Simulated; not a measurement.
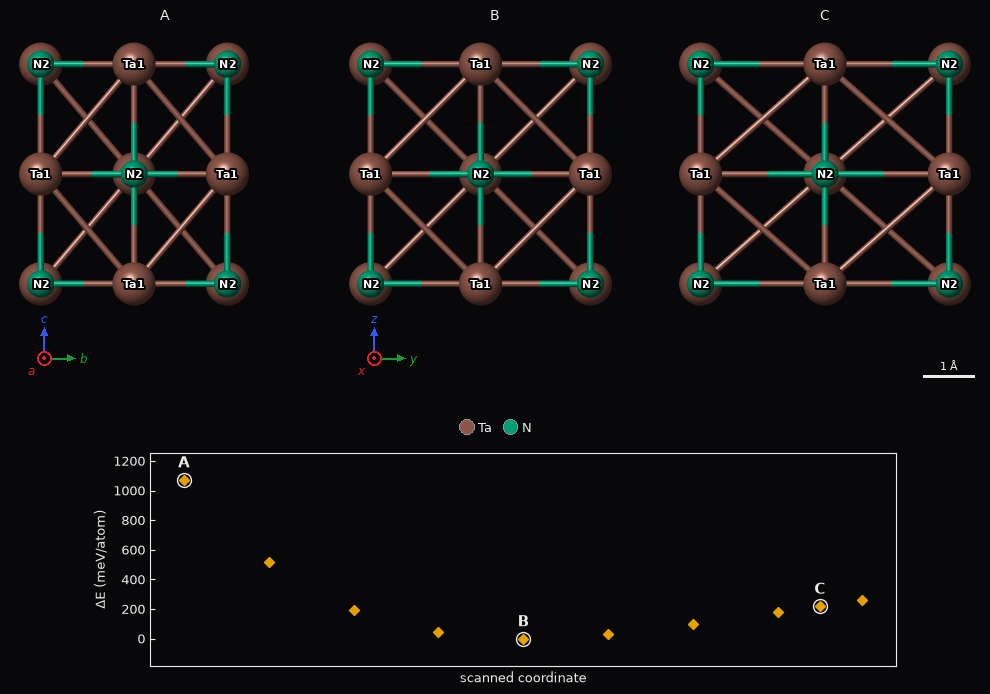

A scan of crystalline TaN (Fm-3m) along one coordinate. x, y and z are the Cartesian axes of the input. A ball-and-stick model of the conventional cell (4 times the calculation's cell), seen along the a axis. Lengths and directions refer to the drawn axes.

The calculation used DFT PBEsol, scalar-relativistic, plane waves, PAW. (plane-wave cutoff 420 eV; k-point mesh 24 × 24 × 24; occupations gaussian; smearing width 0.15 eV; no spin polarisation). Energies (free energies at the smearing named) are counted from the relaxed crystal.

**What is being scanned?**

The cell is strained along y alone, with the atoms kept at their fractional coordinates. In the frames the strain is −0.15 (A), 0.00 (B), 0.1312 (C). The lowest computed point lies at the strain 0.00 (0 meV/atom). At the ends of the scan the energy is 1073 meV/atom (−0.15) and 261 meV/atom (0.15). The distortion takes the space group from Fm-3m to I4/mmm. At the strain −0.15 the cell of the drawing goes b 4.376 → 3.719 Å.

Cost: 10 of the runs behind this (PBEsol single point; inputs of 2 atoms) took 14 to 31 s of wall time each (median 20 s), on one thread of Arm Neoverse V1. The hosts were shared with other jobs. The program was a development build.
